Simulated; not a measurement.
**Energy of Cr along an even scaling of the cell**

System: Cr (Im-3m, 1 atom in the cell).
Method: Kohn-Sham DFT of a periodic cell, rPW86-PBE with D4, all-electron LAPW, point nuclei, spin-polarised.

The 7 runs differ only in the geometry, by an even scaling of the cell at fixed fractional positions. The structure derives from a Materials Project entry.

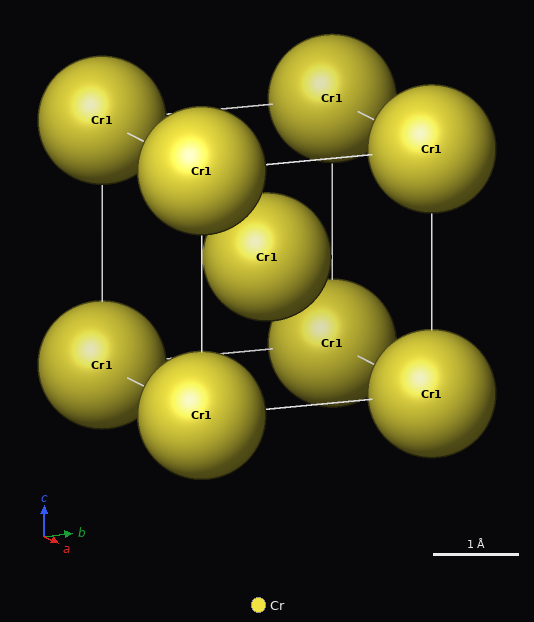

Figure 1. The structure of run 4 (spheres-only view of the cell 2 times as large as that of the calculation, set on its symmetry axes, seen slightly off an axis; atoms are numbered from 1 in the order of the input).

**Input of run 4**
```yaml
crystal:
  lattice:
    - [-1.4844496776, 1.4844496776, 1.4844496776]
    - [1.4844496776, -1.4844496776, 1.4844496776]
    - [1.4844496776, 1.4844496776, -1.4844496776]
  atoms:
    - { symbol: Cr, position: [0.0, 0.0, 0.0], spin: 3.0 }
kpoints:
  mp_grid: { grid: [12, 12, 12] }
scf:
  occupations: { method: fermi_dirac, width: 0.025 }
hamiltonian:
  xc: { exchange: rpw86, correlation: pbe }
  dispersion: d4
  pseudopotentials:
    kind: all_electron
    lapw: { basis_error: 0.002 }
    nuclear_model: point
magnetization:
  spin_polarized: true
output:
  forces: true
  stress: true
  eigenvalues: true
```

Command:
```bash
dft run input.yaml --threads 2 --pin off --max-ram 6144MiB --backend cpu --events-out ev --progress --plain --runs-dir out
```

Run 2 differs from it as follows:
```diff
-    - [-1.4844496776, 1.4844496776, 1.4844496776]
-    - [1.4844496776, -1.4844496776, 1.4844496776]
-    - [1.4844496776, 1.4844496776, -1.4844496776]
+    - [-1.4643870875, 1.4643870875, 1.4643870875]
+    - [1.4643870875, -1.4643870875, 1.4643870875]
+    - [1.4643870875, 1.4643870875, -1.4643870875]
```

**Results, with one run withheld**

| run | volume per atom (Å³) | free energy per atom, from the lowest run given (meV) | pressure (GPa) |
| --- | --- | --- | --- |
| 1 | 12.299 | 0.00 | −13.77 |
| 2 | 12.561 | ? | ? |
| 3 | 12.823 | 57.77 | −21.29 |
| 4 | 13.084 | 95.14 | −24.41 |
| 5 | 13.346 | 137.31 | −27.17 |
| 6 | 13.608 | 183.71 | −29.59 |
| 7 | 13.870 | 233.83 | −31.73 |

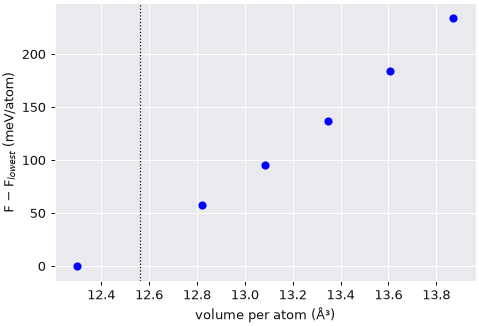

Figure 2. Free energy per atom of the runs given; the dotted line marks run 2.

What should run 2 give?

A cubic polynomial in V^(−2/3) (the Birch–Murnaghan form), fitted to the 6 runs given, misses them by at most 0.05 meV per atom. With x = V^(−2/3) − 0.17945 Å⁻², it reads F = 106.06 − 17291 x + 5.268e+05 x² + 1.0122e+06 x³ (meV per atom). At run 2 it gives 25.79 meV per atom, and the run itself gives 25.81. The slope of the fit gives a pressure −dF/dV of −17.76 GPa there, and the run prints −17.76 GPa. The fit has no minimum inside this range.

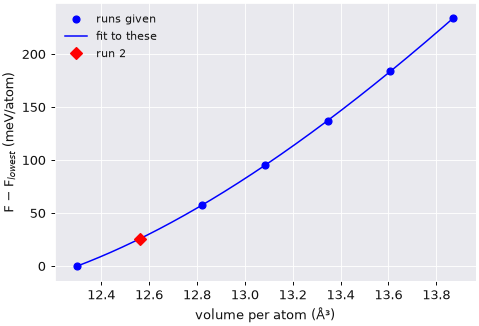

Figure 3. The fit and the withheld run.

**Output, shortened to warnings, some set-up lines, iterations and results (run 2)**
```
WARN: the starting moments were not kept: the SCF closed with an absolute magnetisation of 4.0e-7 μB, where they sum to 3 μB in size (1 site). That is at most 0.1 of that sum. Measured as dr2_m measures the in/out step, that magnetisation stands 1.3e-14 eV from none, at or under the dr2_threshold of 1.0e-7 eV: it is no larger than a step whose dr2_m would equal this threshold. The system may hold …
Basis set: ecut = 267.0096310278123 eV, 135 PW (Γ), exchange–correlation at level 2
Symmetry: 48 space group operations
k-points: 72 of 1728
Initial density: superposition of atomic densities (chi_scale 0.1, normalization cell)
[...]
SCF iter   1: F=—  HF=-28619.844201 eV  |F-HF|=—  |Δ(HF+E_count)|=         —  Δρ=1.40e-1 (↑1.40e-1 ↓1.17e-1)  dr2=1.91e-1  dr2_m=1.84e0  M=0.142 μB ∫|m|=0.147 μB  β_m=0.30  …
SCF iter   2: F=—  HF=-28619.463568 eV  |F-HF|=—  |Δ(HF+E_count)|=   3.81e-1  Δρ=9.49e-2 (↑9.49e-2 ↓8.49e-2)  dr2=3.86e-2  dr2_m=9.15e-1  M=0.118 μB ∫|m|=0.120 μB  β_m=0.60  …
SCF iter   3: F=—  HF=-28619.730218 eV  |F-HF|=—  |Δ(HF+E_count)|=   2.67e-1  Δρ=1.97e-2 (↑1.97e-2 ↓1.35e-2)  dr2=5.11e-2  dr2_m=1.16e-2  M=0.032 μB ∫|m|=0.033 μB  β_m=0.51  …
SCF iter   4: F=—  HF=-28619.459382 eV  |F-HF|=—  |Δ(HF+E_count)|=   2.71e-1  Δρ=1.84e-3 (↑1.82e-3 ↓1.84e-3)  dr2=4.02e-5  dr2_m=3.58e-4  M=0.006 μB ∫|m|=0.011 μB  β_m=0.68  …
SCF iter   5: F=—  HF=-28619.460679 eV  |F-HF|=—  |Δ(HF+E_count)|=   1.30e-3  Δρ=4.31e-4 (↑2.95e-4 ↓4.31e-4)  dr2=5.78e-6  dr2_m=1.18e-5  M=0.003 μB ∫|m|=0.006 μB  β_m=0.84  …
SCF iter   6: F=—  HF=-28619.460887 eV  |F-HF|=—  |Δ(HF+E_count)|=   2.08e-4  Δρ=1.02e-4 (↑6.57e-5 ↓1.02e-4)  dr2=2.65e-7  dr2_m=7.37e-7  M=0.001 μB ∫|m|=0.002 μB  β_m=0.91  …
SCF iter   7: F=—  HF=-28619.460893 eV  |F-HF|=—  |Δ(HF+E_count)|=   6.45e-6  Δρ=2.31e-5 (↑1.87e-5 ↓2.31e-5)  dr2=2.99e-9  dr2_m=4.97e-8  M=0.000 μB ∫|m|=0.000 μB  β_m=0.96  …
SCF iter   8: F=—  HF=-28619.460893 eV  |F-HF|=—  |Δ(HF+E_count)|=   4.28e-7  Δρ=1.81e-6 (↑1.81e-6 ↓1.10e-6)  dr2=3.10e-10  dr2_m=1.43e-10  M=0.000 μB ∫|m|=0.000 μB  β_m=0.98 …
SCF iter   9: F=—  HF=-28619.460893 eV  |F-HF|=—  |Δ(HF+E_count)|=   2.20e-9  Δρ=2.83e-7 (↑2.83e-7 ↓1.86e-7)  dr2=2.27e-12  dr2_m=5.65e-12  M=0.000 μB ∫|m|=0.000 μB  β_m=0.99 …
SCF iter  10: F=-28619.460893 eV  HF=-28619.460893 eV  |F-HF|=7.28e-12  |Δ(HF+E_count)|=  1.56e-10  Δρ=3.37e-8 (↑1.42e-8 ↓3.37e-8)  dr2=8.54e-14  dr2_m=4.18e-14  M=0.000 μB …
SCF 1 converged in 10 iterations: F = -28619.460893 eV  dr2 = 8.54e-14
WARN: the starting moments were not kept: the SCF closed with an absolute magnetisation of 4.0e-7 μB, where they sum to 3 μB in size (1 site). That is at most 0.1 of that sum. Measured as dr2_m measures the in/out step, that magnetisation stands 1.3e-14 eV from none, at or under the dr2_threshold …
SCF converged after 10 iterations
Magnetization: 0.0000 μB (7.0000 up, 7.0000 down)
Absolute magnetization: 0.0000 μB (∫|ρ↑−ρ↓|)
Spin contamination: 0.0000 ħ² per cell (⟨S²⟩ above its minimum at these occupations)
Per-site moments (μB) at R_I (Å): [(-3.5429790656849036e-8, 1.268196399851298)]
Free energy (F): -28619.460893 eV
Harris-Foulkes:  -28619.460893 eV  (|F-HF|=7.28e-12)
Internal energy: -28619.459916 eV  (E = F + TS)
E sigma→0 (E₀):  -28619.460405 eV
Entropy (-TS):   -0.000977 eV (-0.977 meV/atom)
Fermi energy:    18.204365 eV
--- Per-component energies (eV) ---
  E_band       = -160.932204
  E_kinetic    = 28950.287746
  E_xc         = -1350.727962
  E_electrostatic = -56218.545835  (all electrons and nuclei)
  E_disp       = -0.473866  (pairwise vdW)
  E_smearing   = -0.000977  (= −TS)
  E_closure    = 0.000000  (closes the sum)
  E_atoms      = -28609.989353  (free atoms, spherical and without spin; not in F)
[...]
```

The program warns: starting moments were lost or changed.

Time and hardware: 7 timed runs behind this (rPW86-PBE+D4 single point) took 5.4 to 5.8 s of wall time each (median 5.4 s), on 2 threads of Arm Neoverse V2. The hosts were shared, and the program was a development build.
